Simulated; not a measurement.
# TaN: geometry relaxation (part 1 of 4)

- system: TaN (slab, 40 atoms in the cell)
- method: DFT PBEsol, scalar-relativistic, plane waves, PAW, no spin polarisation

The structure derives from an entry of the Crystallography Open Database. The input holds or restrains some coordinates. Forces given for the steps count only the free coordinates. It belongs to a series of runs on one base structure; here: stripe over 1 of 3 cells, two steps.

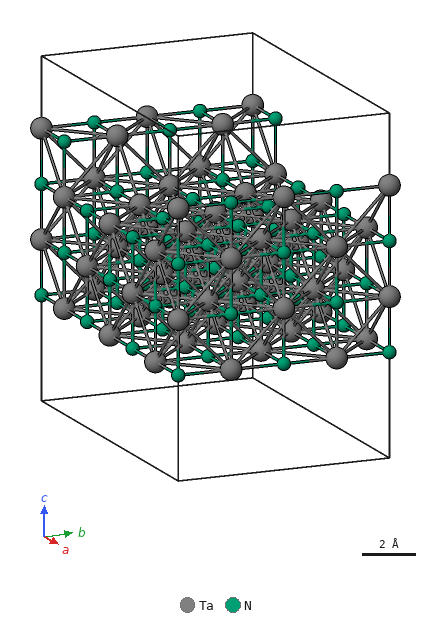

Figure 1. The input geometry (ball-and-stick view of the 1 × 2 repeat of the cell, with the vacuum cut short, seen slightly off an axis). An atom can appear more than once, as a periodic image.

## Input file
```yaml
crystal:
  lattice:
    - [13.1270682281, 0.0, 0.0]
    - [0.0, 4.3756894094, 0.0]
    - [0.0, 0.0, 18.5635341141]
  atoms:
    - { symbol: Ta, position: [0.1666666667, 0.0, 0.0808035793] }
    - { symbol: "N", position: [0.0, 0.0, 0.0808035793] }
    - { symbol: Ta, position: [0.1666666667, 0.5, 0.1986607012] }
    - { symbol: "N", position: [0.0, 0.5, 0.1986607012] }
    - { symbol: Ta, position: [0.0, 0.0, 0.1986607012] }
    - { symbol: "N", position: [0.1666666667, 0.0, 0.1986607012] }
    - { symbol: Ta, position: [0.0, 0.5, 0.0808035793] }
    - { symbol: "N", position: [0.1666666667, 0.5, 0.0808035793] }
    - { symbol: Ta, position: [0.5, 0.0, 0.0808035793] }
    - { symbol: "N", position: [0.3333333333, 0.0, 0.0808035793] }
    - { symbol: Ta, position: [0.5, 0.5, 0.1986607012] }
    - { symbol: "N", position: [0.3333333333, 0.5, 0.1986607012] }
    - { symbol: Ta, position: [0.3333333333, 0.0, 0.1986607012] }
    - { symbol: "N", position: [0.5, 0.0, 0.1986607012] }
    - { symbol: Ta, position: [0.3333333333, 0.5, 0.0808035793] }
    - { symbol: "N", position: [0.5, 0.5, 0.0808035793] }
    - { symbol: Ta, position: [0.8333333333, 0.0, 0.0808035793] }
    - { symbol: "N", position: [0.6666666667, 0.0, 0.0808035793] }
    - { symbol: Ta, position: [0.8333333333, 0.5, 0.1986607012] }
    - { symbol: "N", position: [0.6666666667, 0.5, 0.1986607012] }
    - { symbol: Ta, position: [0.6666666667, 0.0, 0.1986607012] }
    - { symbol: "N", position: [0.8333333333, 0.0, 0.1986607012] }
    - { symbol: Ta, position: [0.6666666667, 0.5, 0.0808035793] }
    - { symbol: "N", position: [0.8333333333, 0.5, 0.0808035793] }
    - { symbol: Ta, position: [0.1666666667, 0.0, 0.3165178232] }
    - { symbol: "N", position: [0.0, 0.0, 0.3165178232] }
    - { symbol: Ta, position: [0.0, 0.5, 0.3165178232] }
    - { symbol: "N", position: [0.1666666667, 0.5, 0.3165178232] }
    - { symbol: Ta, position: [0.5, 0.0, 0.3165178232] }
    - { symbol: "N", position: [0.3333333333, 0.0, 0.3165178232] }
    - { symbol: Ta, position: [0.3333333333, 0.5, 0.3165178232] }
    - { symbol: "N", position: [0.5, 0.5, 0.3165178232] }
    - { symbol: Ta, position: [0.8333333333, 0.0, 0.3165178232] }
    - { symbol: "N", position: [0.6666666667, 0.0, 0.3165178232] }
    - { symbol: Ta, position: [0.6666666667, 0.5, 0.3165178232] }
    - { symbol: "N", position: [0.8333333333, 0.5, 0.3165178232] }
    - { symbol: Ta, position: [0.1666666667, 0.5, 0.4343749452] }
    - { symbol: "N", position: [0.0, 0.5, 0.4343749452] }
    - { symbol: Ta, position: [0.0, 0.0, 0.4343749452] }
    - { symbol: "N", position: [0.1666666667, 0.0, 0.4343749452] }
basis:
  ecutwfc: 420
kpoints:
  mp_grid: { grid: [3, 8, 1] }
hamiltonian:
  xc: pbesol
scf:
  occupations: { method: gaussian, width: 0.1 }
output:
  forces: true
  eigenvalues: true
  populations: true
  write_density: true
  write_potential: true
  elf: true
  volumetric_format: npy
relax:
  adjacent_minimum: "off"
  f_tol: 0.02
  max_steps: 45
  constraints: [{ sites: [0, 1, 6, 7, 8, 9, 14, 15, 16, 17, 22, 23] }]
efield:
  axis: 3
  dipole_correction: true
  ramp_width: 0.04
```

Run as:
```bash
dft run input.yaml --threads 4 --pin off --max-ram 11264MiB --backend cpu --events-out ev --progress --plain --runs-dir out
```

## The program's output
```
Engine: dft, x86_64-unknown-linux-gnu
Pseudopotentials: kind: paw
Pseudopotential: Ta, paw, valence charge 13, recommended cutoff 420 eV (normal), Ta.paw
Pseudopotential: N, paw, valence charge 5, recommended cutoff 420 eV (normal), N.paw
Functional definition: PBEsol
  exchange = pbesol_x
  correlation = pbesol_c
Crystal: 40 atoms, lattice volume = 1066.289 Å³
Basis set: ecut = 420 eV, 20751 PW (Γ), exchange–correlation on 180×60×250 points (8 copies of the dense FFT grid, shifted against one another)
Bands: 220, of which v1, the nominal top of the filled ones, is band 180 counted from 1 (179 counted from 0)
Symmetry: 4 space group operations
Space group: Pma2 (ITA 28), of the structure as read, at distance tolerance 1.0e-4 Å
k-points: 10 of 24
Non-local potential: Ta, projectors of the file, l = 0: 3, l = 1: 2, l = 2: 2, l = 3: 1
Non-local potential: N, projectors of the file, l = 0: 2, l = 1: 2, l = 2: 1
PAW form: soft (Blöchl's): semilocal exchange-correlation on the pseudo side does not see the compensation charge
PAW frozen core: Ta, regenerated for the run's functional, and the local potential with it (the file was generated under x = pbe(κ = 0.804, μ = 0.2195149727645171), c = pbe(β = 0.06672455060314922))
PAW frozen core: N, regenerated for the run's functional, and the local potential with it (the file was generated under x = pbe(κ = 0.804, μ = 0.2195149727645171), c = pbe(β = 0.06672455060314922))
PAW one-centre angular grid: Ta, 590 points (default); XC on 64 Gauss nodes
PAW one-centre angular grid: N, 110 points (default); XC on 64 Gauss nodes
Initial density: superposition of atomic densities (neutral atoms: chi_scale 0, normalization atom), corrected by the library's trained network
Initial wavefunctions: pseudopotential atomic-orbital guess
Functional: x = pbesol(κ = 0.804, μ = 0.12345679012345678), c = pbesol(β = 0.046)
SCF iter   1: F=—  HF=-203726.203871 eV  |F-HF|=—  |Δ(HF+E_count)|=         —  Δρ=1.24e-2  dr2=4.35e0  ethr=1.77e-3  p=0.027 e·Å  D=4.61e-3 V/Å  ΔV_dip=-0.09 eV  dr2_dipole=8.47e-1  V_vac-E_F(+/−)=3.70/3.79 eV  ⟨swp⟩=9.0  Hψ=11348  notcnv=0
efield: sawtooth ramp at fractional position 0.7376 (placed from the atoms, in the widest stretch of the axis that holds none; the zero of the levels goes with the place), width 0.0400; the density the first Hamiltonian is built on has a dipole p = 0.027 e·Å; the dipole correction subtracts the counter field D = 4.61e-3 V/Å, which shifts the + side's vacuum level by -0.09 eV against the − side's; the planar-averaged density in the ramp window peaks in size at 4.2e-5 e/Å³
preconditioner: auto → LDOS  [metal: Δε(μ)=0.013 eV  Ē_g=8.667 eV  σ=0.100 eV  W_gap=0.07  n_scr=230 (ndim 8)  ℏωp=16.1 eV  f_vac=0.507  D(μ)=24.06/eV (n_scr^D=152)  β→1.0]
SCF iter   2: F=—  HF=-203725.824135 eV  |F-HF|=—  |Δ(HF+E_count)|=   3.80e-1  Δρ=7.71e-3  dr2=5.66e-1  ethr=1.21e-3  p=0.002 e·Å  D=3.95e-4 V/Å  ΔV_dip=-0.01 eV  dr2_dipole=2.08e-2  V_vac-E_F(+/−)=3.71/3.72 eV  ⟨swp⟩=2.2  Hψ=3600  notcnv=0  defer=275
SCF iter   3: F=—  HF=-203725.713374 eV  |F-HF|=—  |Δ(HF+E_count)|=   1.11e-1  Δρ=1.69e-3  dr2=4.03e-2  ethr=1.57e-4  p=0.012 e·Å  D=1.98e-3 V/Å  ΔV_dip=-0.04 eV  dr2_dipole=2.02e-3  V_vac-E_F(+/−)=3.70/3.74 eV  ⟨swp⟩=2.5  Hψ=3182  notcnv=0  defer=275
SCF iter   4: F=—  HF=-203725.706637 eV  |F-HF|=—  |Δ(HF+E_count)|=   6.74e-3  Δρ=2.86e-4  dr2=1.57e-3  ethr=1.12e-5  p=0.012 e·Å  D=2.09e-3 V/Å  ΔV_dip=-0.04 eV  dr2_dipole=7.05e-5  V_vac-E_F(+/−)=3.69/3.73 eV  ⟨swp⟩=2.8  Hψ=3514  notcnv=0  defer=275
SCF iter   5: F=—  HF=-203725.707710 eV  |F-HF|=—  |Δ(HF+E_count)|=   1.07e-3  Δρ=8.89e-5  dr2=1.67e-4  ethr=4.36e-7  p=0.014 e·Å  D=2.39e-3 V/Å  ΔV_dip=-0.04 eV  dr2_dipole=1.07e-5  V_vac-E_F(+/−)=3.69/3.73 eV  ⟨swp⟩=2.2  Hψ=3403  notcnv=0  defer=268
SCF iter   6: F=—  HF=-203725.707769 eV  |F-HF|=—  |Δ(HF+E_count)|=   5.91e-5  Δρ=3.66e-5  dr2=2.92e-5  ethr=4.64e-8  p=0.016 e·Å  D=2.70e-3 V/Å  ΔV_dip=-0.05 eV  dr2_dipole=6.31e-7  V_vac-E_F(+/−)=3.68/3.73 eV  ⟨swp⟩=3.0  Hψ=3249  notcnv=0  defer=268
iter 7 did not close the SCF: its close was put off until two iterations running show no level that it waits for move by more than its bar (scf_convergence_deferred on its scf_iter line)
SCF iter   7: F=-203725.707773 eV  HF=-203725.707775 eV  |F-HF|=2.03e-6  |Δ(HF+E_count)|=   5.49e-6  Δρ=1.35e-5  dr2=4.46e-6  ethr=2.78e-9  p=0.016 e·Å  D=2.79e-3 V/Å  ΔV_dip=-0.05 eV  dr2_dipole=8.58e-9  V_vac-E_F(+/−)=3.68/3.73 eV  ⟨swp⟩=28.0  Hψ=27650  notcnv=0
SCF iter   8: F=-203725.707775 eV  HF=-203725.707775 eV  |F-HF|=1.72e-7  |Δ(HF+E_count)|=   6.27e-7  Δρ=3.86e-6  dr2=4.12e-7  ethr=1.24e-9  p=0.017 e·Å  D=2.85e-3 V/Å  ΔV_dip=-0.05 eV  dr2_dipole=2.53e-8  V_vac-E_F(+/−)=3.68/3.73 eV  ⟨swp⟩=13.1  Hψ=20614  notcnv=0
WARN: efield: at this solve's end the planar-averaged density reaches 4.56e-5 e/Å³ inside the ramp window [0.6837, 0.8315] (bound 1e-5 e/Å³); the window's nearer edge stands 4.63 Å from this solve's nearest atom along the axis. Its work functions, free energy, forces, stress, dipole, levels and responses can be off, and this figure does not tell by how much. A short vacuum, a low `basis.ecutwfc` or `basis.ecutrho_ratio` and negative occupations (`scf.occupations.method`) can put density there. See the manual's quickstart, § The vacuum guard
SCF 1 converged in 8 iterations: F = -203725.707775 eV  dr2 = 4.12e-7
  greatest PAW one-centre occupation: 1.000 electrons in one spin orbital (limit 2), on the Ta atom at site 12 (counted from 0), in its partial waves of l = 0
relax step   1: F+E_penalty+E_count = -203725.70777530 eV  Δ(F+E_penalty+E_count) = +0.000e0 eV  max|allowed force component| = 3.011e0 eV/Å  Δτ_max = 0.0000 Å  (8 SCF iters, dr2 threshold 1.00e-5 eV, accepted)
Initial density: handed on by an earlier stage of this run
Initial wavefunctions: those handed on with the density
iter 1 solved again at ethr=6.20e-4 eV; its pass at ethr=3.10e-3 eV (dr2=2.23e0 eV) is discarded
SCF iter   1: F=—  HF=-203727.435646 eV  |F-HF|=—  |Δ(HF+E_count)|=         —  Δρ=7.86e-3  dr2=2.82e0  ethr=6.20e-4  p=0.017 e·Å  D=2.85e-3 V/Å  ΔV_dip=-0.05 eV  dr2_dipole=8.52e-1  V_vac-E_F(+/−)=3.74/3.79 eV  ⟨swp⟩=2.0  Hψ=7648  notcnv=0  defer=277
efield: sawtooth ramp at fractional position 0.7376 (handed on by an earlier solve), width 0.0400; the density the first Hamiltonian is built on has a dipole p = 0.017 e·Å; the dipole correction subtracts the counter field D = 2.85e-3 V/Å, which shifts the + side's vacuum level by -0.05 eV against the − side's; the planar-averaged density in the ramp window peaks in size at 4.5e-5 e/Å³
eigensolver tolerance schedule calibrated: the retry pair's looser diagonalisation under-reported the residual by θ = 0.21 (0.30/decade); ethr = c·dr2/N_el runs at the constant in force after the calibration composes with the one it found (an armed cap, an earlier calibration), c = 1.1e-2
preconditioner: auto → LDOS  [metal: Δε(μ)=0.014 eV  Ē_g=8.852 eV  σ=0.100 eV  W_gap=0.08  n_scr=230 (ndim 8)  ℏωp=16.1 eV  f_vac=0.510  D(μ)=23.47/eV (n_scr^D=144)  β→1.0]
SCF iter   2: F=—  HF=-203727.296840 eV  |F-HF|=—  |Δ(HF+E_count)|=   1.39e-1  Δρ=3.28e-3  dr2=1.93e-1  ethr=8.85e-5  p=0.041 e·Å  D=6.88e-3 V/Å  ΔV_dip=-0.13 eV  dr2_dipole=1.83e-3  V_vac-E_F(+/−)=3.64/3.77 eV  ⟨swp⟩=3.4  Hψ=4757  notcnv=0  defer=277
SCF iter   3: F=—  HF=-203727.261890 eV  |F-HF|=—  |Δ(HF+E_count)|=   3.49e-2  Δρ=1.56e-3  dr2=1.19e-1  ethr=6.07e-6  p=0.031 e·Å  D=5.34e-3 V/Å  ΔV_dip=-0.10 eV  dr2_dipole=2.22e-2  V_vac-E_F(+/−)=3.68/3.77 eV  ⟨swp⟩=3.9  Hψ=5354  notcnv=0  defer=281
SCF iter   4: F=—  HF=-203727.252546 eV  |F-HF|=—  |Δ(HF+E_count)|=   9.34e-3  Δρ=7.58e-4  dr2=3.29e-2  ethr=3.74e-6  p=0.034 e·Å  D=5.77e-3 V/Å  ΔV_dip=-0.11 eV  dr2_dipole=8.17e-3  V_vac-E_F(+/−)=3.67/3.77 eV  ⟨swp⟩=2.7  Hψ=3534  notcnv=0  defer=281
SCF iter   5: F=—  HF=-203727.252384 eV  |F-HF|=—  |Δ(HF+E_count)|=   1.61e-4  Δρ=2.20e-4  dr2=2.52e-3  ethr=1.03e-6  p=0.037 e·Å  D=6.20e-3 V/Å  ΔV_dip=-0.12 eV  dr2_dipole=4.48e-4  V_vac-E_F(+/−)=3.66/3.77 eV  ⟨swp⟩=3.0  Hψ=3781  notcnv=0  defer=281
SCF iter   6: F=—  HF=-203727.252256 eV  |F-HF|=—  |Δ(HF+E_count)|=   1.29e-4  Δρ=4.81e-5  dr2=6.62e-5  ethr=7.90e-8  p=0.037 e·Å  D=6.30e-3 V/Å  ΔV_dip=-0.12 eV  dr2_dipole=3.35e-6  V_vac-E_F(+/−)=3.66/3.77 eV  ⟨swp⟩=3.0  Hψ=4441  notcnv=0  defer=281
SCF iter   7: F=-203727.252259 eV  HF=-203727.252259 eV  |F-HF|=6.48e-7  |Δ(HF+E_count)|=   3.50e-6  Δρ=1.33e-5  dr2=2.76e-6  ethr=2.08e-9  p=0.037 e·Å  D=6.34e-3 V/Å  ΔV_dip=-0.12 eV  dr2_dipole=1.54e-8  V_vac-E_F(+/−)=3.66/3.77 eV  ⟨swp⟩=31.2  Hψ=29205  notcnv=0
WARN: efield: at this solve's end the planar-averaged density reaches 4.77e-5 e/Å³ inside the ramp window [0.6837, 0.8315] (bound 1e-5 e/Å³); the window's nearer edge stands 4.57 Å from this solve's nearest atom along the axis. Its work functions, free energy, forces, stress, dipole, levels and responses can be off, and this figure does not tell by how much. A short vacuum, a low `basis.ecutwfc` or `basis.ecutrho_ratio` and negative occupations (`scf.occupations.method`) can put density there. See the manual's quickstart, § The vacuum guard
SCF 2 converged in 7 iterations: F = -203727.252259 eV  dr2 = 2.76e-6
[... from here on the iterations of each SCF are left out, up to the last one ...]
relax step   2: F+E_penalty+E_count = -203727.25225870 eV  Δ(F+E_penalty+E_count) = -1.544e0 eV  max|allowed force component| = 1.062e0 eV/Å  Δτ_max = 0.1945 Å  (7 SCF iters, dr2 threshold 1.00e-4 eV, accepted)
[... from here on the SCF iterations and repeated set-up lines of each step are left out, up to the last step ...]
SCF 3 converged in 6 iterations: F = -203727.705211 eV  dr2 = 8.64e-6
relax step   3: F+E_penalty+E_count = -203727.70521125 eV  Δ(F+E_penalty+E_count) = -4.530e-1 eV  max|allowed force component| = 8.024e-1 eV/Å  Δτ_max = 0.0925 Å  (6 SCF iters, dr2 threshold 7.04e-5 eV, accepted)
SCF 4 converged in 6 iterations: F = -203728.037292 eV  dr2 = 2.79e-5
relax step   4: F+E_penalty+E_count = -203728.03729151 eV  Δ(F+E_penalty+E_count) = -3.321e-1 eV  max|allowed force component| = 5.102e-1 eV/Å  Δτ_max = 0.1702 Å  (6 SCF iters, dr2 threshold 8.00e-5 eV, accepted)
SCF 5 converged in 5 iterations: F = -203728.196138 eV  dr2 = 3.76e-5
relax step   5: F+E_penalty+E_count = -203728.19613765 eV  Δ(F+E_penalty+E_count) = -1.588e-1 eV  max|allowed force component| = 2.945e-1 eV/Å  Δτ_max = 0.0576 Å  (5 SCF iters, dr2 threshold 1.00e-4 eV, accepted)
SCF 6 converged in 6 iterations: F = -203728.257359 eV  dr2 = 1.03e-5
relax step   6: F+E_penalty+E_count = -203728.25735868 eV  Δ(F+E_penalty+E_count) = -6.122e-2 eV  max|allowed force component| = 6.556e-1 eV/Å  Δτ_max = 0.0783 Å  (6 SCF iters, dr2 threshold 2.89e-5 eV, accepted)
SCF 7 converged in 5 iterations: F = -203728.298959 eV  dr2 = 5.64e-6
relax step   7: F+E_penalty+E_count = -203728.29895925 eV  Δ(F+E_penalty+E_count) = -4.160e-2 eV  max|allowed force component| = 1.639e-1 eV/Å  Δτ_max = 0.0290 Å  (5 SCF iters, dr2 threshold 1.00e-4 eV, accepted)
SCF 8 converged in 6 iterations: F = -203728.304750 eV  dr2 = 3.75e-7
relax step   8: F+E_penalty+E_count = -203728.30474966 eV  Δ(F+E_penalty+E_count) = -5.790e-3 eV  max|allowed force component| = 4.670e-2 eV/Å  Δτ_max = 0.0113 Å  (6 SCF iters, dr2 threshold 1.68e-6 eV, accepted)
SCF iter   1: F=—  HF=-203728.306107 eV  |F-HF|=—  |Δ(HF+E_count)|=         —  Δρ=4.86e-4  dr2=4.53e-3  ethr=1.49e-5  p=0.024 e·Å  D=4.16e-3 V/Å  ΔV_dip=-0.08 eV  dr2_dipole=2.64e-6  V_vac-E_F(+/−)=3.61/3.68 eV  ⟨swp⟩=2.0  Hψ=3586  notcnv=0  defer=1
efield: sawtooth ramp at fractional position 0.7376 (handed on by an earlier solve), width 0.0400; the density the first Hamiltonian is built on has a dipole p = 0.024 e·Å; the dipole correction subtracts the counter field D = 4.16e-3 V/Å, which shifts the + side's vacuum level by -0.08 eV against the − side's; the planar-averaged density in the ramp window peaks in size at 5.0e-5 e/Å³
preconditioner: auto → LDOS  [metal: Δε(μ)=0.024 eV  Ē_g=8.860 eV  σ=0.100 eV  W_gap=0.13  n_scr=230 (ndim 8)  ℏωp=16.1 eV  f_vac=0.515  D(μ)=20.80/eV (n_scr^D=126)  β→1.0]
SCF iter   2: F=—  HF=-203728.305515 eV  |F-HF|=—  |Δ(HF+E_count)|=   5.92e-4  Δρ=2.51e-4  dr2=1.43e-3  ethr=1.26e-6  p=0.024 e·Å  D=3.99e-3 V/Å  ΔV_dip=-0.07 eV  dr2_dipole=4.65e-7  V_vac-E_F(+/−)=3.61/3.68 eV  ⟨swp⟩=2.4  Hψ=3550  notcnv=0  defer=1
SCF iter   3: F=—  HF=-203728.305262 eV  |F-HF|=—  |Δ(HF+E_count)|=   2.53e-4  Δρ=5.97e-5  dr2=8.25e-5  ethr=3.96e-7  p=0.024 e·Å  D=4.05e-3 V/Å  ΔV_dip=-0.08 eV  dr2_dipole=5.34e-7  V_vac-E_F(+/−)=3.61/3.68 eV  ⟨swp⟩=3.4  Hψ=4068  notcnv=0  defer=1
SCF iter   4: F=—  HF=-203728.305747 eV  |F-HF|=—  |Δ(HF+E_count)|=   4.84e-4  Δρ=1.60e-5  dr2=5.16e-6  ethr=2.29e-8  p=0.024 e·Å  D=4.03e-3 V/Å  ΔV_dip=-0.07 eV  dr2_dipole=8.31e-9  V_vac-E_F(+/−)=3.61/3.68 eV  ⟨swp⟩=2.4  Hψ=3488  notcnv=0  defer=1
SCF iter   5: F=—  HF=-203728.305746 eV  |F-HF|=—  |Δ(HF+E_count)|=   5.23e-7  Δρ=5.78e-6  dr2=4.70e-7  ethr=1.43e-9  p=0.024 e·Å  D=4.03e-3 V/Å  ΔV_dip=-0.07 eV  dr2_dipole=2.17e-8  V_vac-E_F(+/−)=3.61/3.68 eV  ⟨swp⟩=3.0  Hψ=3261  notcnv=0  defer=1
SCF iter   6: F=—  HF=-203728.305747 eV  |F-HF|=—  |Δ(HF+E_count)|=   2.71e-7  Δρ=2.43e-6  dr2=1.04e-7  ethr=2.78e-11  p=0.024 e·Å  D=4.03e-3 V/Å  ΔV_dip=-0.07 eV  dr2_dipole=4.98e-9  V_vac-E_F(+/−)=3.61/3.68 eV  ⟨swp⟩=22.4  Hψ=21274  notcnv=0
SCF iter   7: F=-203728.305747 eV  HF=-203728.305747 eV  |F-HF|=1.22e-8  |Δ(HF+E_count)|=   1.60e-8  Δρ=8.59e-7  dr2=1.87e-8  ethr=2.78e-11  p=0.024 e·Å  D=4.03e-3 V/Å  ΔV_dip=-0.07 eV  dr2_dipole=1.25e-9  V_vac-E_F(+/−)=3.61/3.68 eV  ⟨swp⟩=13.4  Hψ=16805  notcnv=0
WARN: efield: at this solve's end the planar-averaged density reaches 5.01e-5 e/Å³ inside the ramp window [0.6837, 0.8315] (bound 1e-5 e/Å³); the window's nearer edge stands 4.63 Å from this solve's nearest atom along the axis. Its work functions, free energy, forces, stress, dipole, levels and responses can be off, and this figure does not tell by how much. A short vacuum, a low `basis.ecutwfc` or `basis.ecutrho_ratio` and negative occupations (`scf.occupations.method`) can put density there. See the manual's quickstart, § The vacuum guard
SCF 9 converged in 7 iterations: F = -203728.305747 eV  dr2 = 1.87e-8
relax step   9: F+E_penalty+E_count = -203728.30574655 eV  Δ(F+E_penalty+E_count) = -9.969e-4 eV  max|allowed force component| = 1.268e-2 eV/Å  Δτ_max = 0.0071 Å  (7 SCF iters, accepted)
```

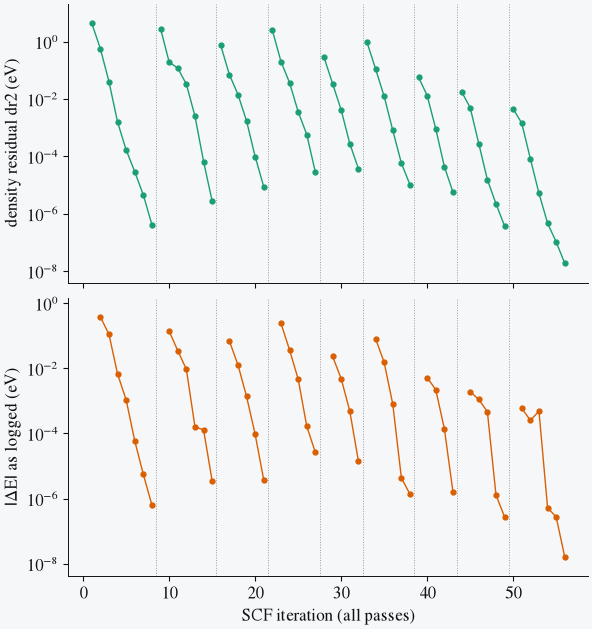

Figure 2. Convergence of the self-consistent field: density residual dr2 and size of the energy change against the SCF iteration. The dotted lines part the SCF passes of the relaxation: geometry steps, rejected trials and re-solves on a re-selected basis. The 9 passes take 5 to 8 iterations each, 56 in all.

Time and hardware: a run of the PBEsol relaxation behind this (40 atoms in its input) needed 15 min (wall time) on 4 threads of Intel Xeon Platinum 8259CL (Skylake/Cascade Lake), with a peak memory of 4.9 GiB. The host was shared with other jobs. The program was a development build.
